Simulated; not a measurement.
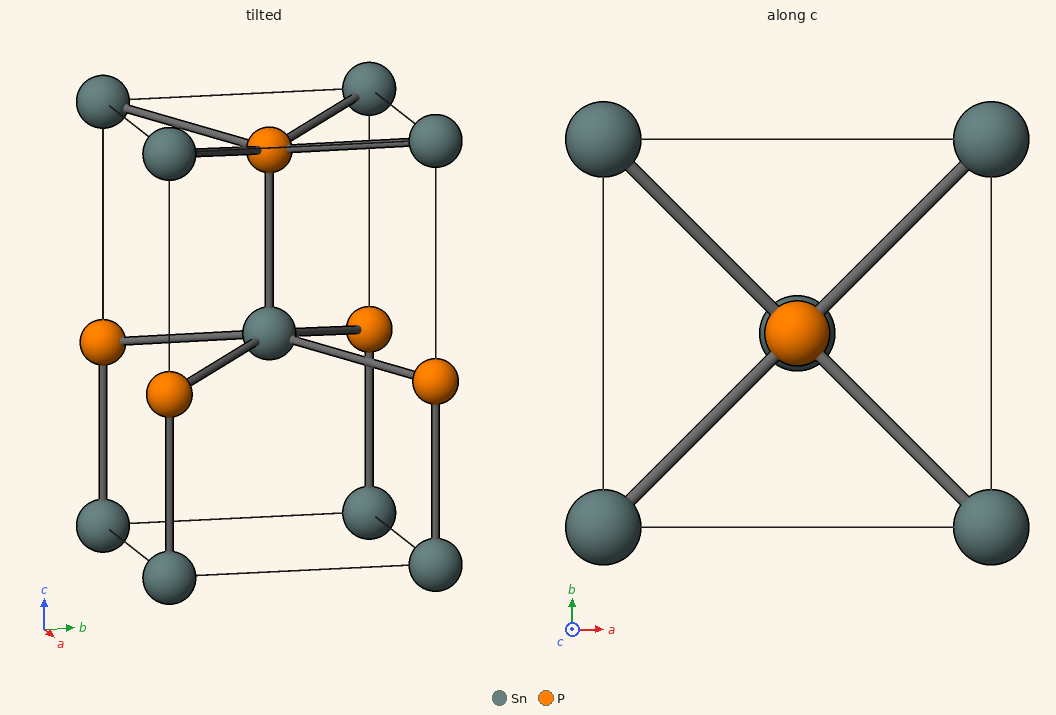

A ball-and-stick rendering, viewed slightly off an axis and along the c axis. Atoms at the boundary of the conventional unit cell (the box) are drawn once for each face, edge or corner they touch. Cell: a = 3.87 Å, b = 3.87 Å, c = 6.09 Å, α = 90.00°, β = 90.00°, γ = 90.00°.

The initial geometry was a structure as deposited in the Crystallography Open Database. Earlier steps of the study, as a rule a relaxation of our own, may have changed the cell and positions, so they can lie some per cent off the listed ones. The program was used for an electronic-structure calculation on it.

**What structure is drawn here?**

The material is SnP. Space group: I4mm (No. 107). Lattice: body-centred tetragonal. It has 4 atoms to the cell (2 Sn, 2 P). Sn is linked to five P in a distorted square pyramidal arrangement at about 2.6 to 2.8 Å. P bonds to five Sn in a distorted square pyramidal arrangement at about 2.6 to 2.8 Å. The bonds build a three-dimensional framework.

Method: DFT PBE, scalar-relativistic, plane waves, PAW; 420 eV cutoff, k-points about 0.19 Å⁻¹ apart, Gaussian smearing of 0.05 eV, no spin polarisation.

**Predict the gap.**

No gap: in this calculation bands cross the Fermi level.

**What charge does Bader's analysis assign to each element?**

Sn +0.84 e; P -0.84 e.

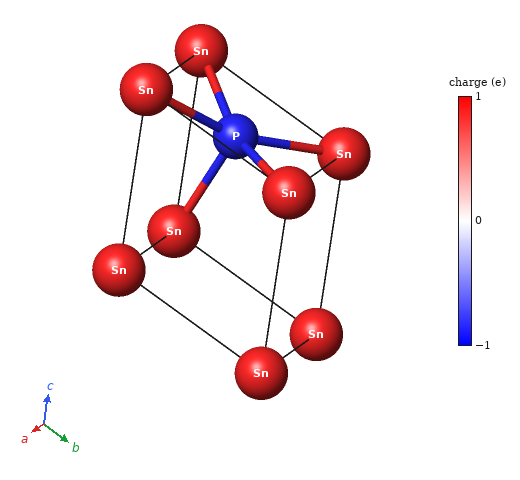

The atoms coloured by those charges. The run's cell of 2 atoms is drawn in a reduced setting, so axes and origin can differ from the first picture.

**Can this geometry be taken as optimised?**

Yes. All forces vanish to within 0.01 eV/Å. The pressure is 0.0 GPa, close to zero.

Timing: the PBE single point behind this (2 atoms in its input) needed 30 s (wall time) on 2 threads of Arm Neoverse V2, with a peak memory of 0.51 GiB. Command: `dft run input.yaml --threads 2 --pin off --max-ram 2662MiB --backend cpu --events-out ev --progress --plain --runs-dir out`. The host was shared, so the time is rough. The program was a development build.
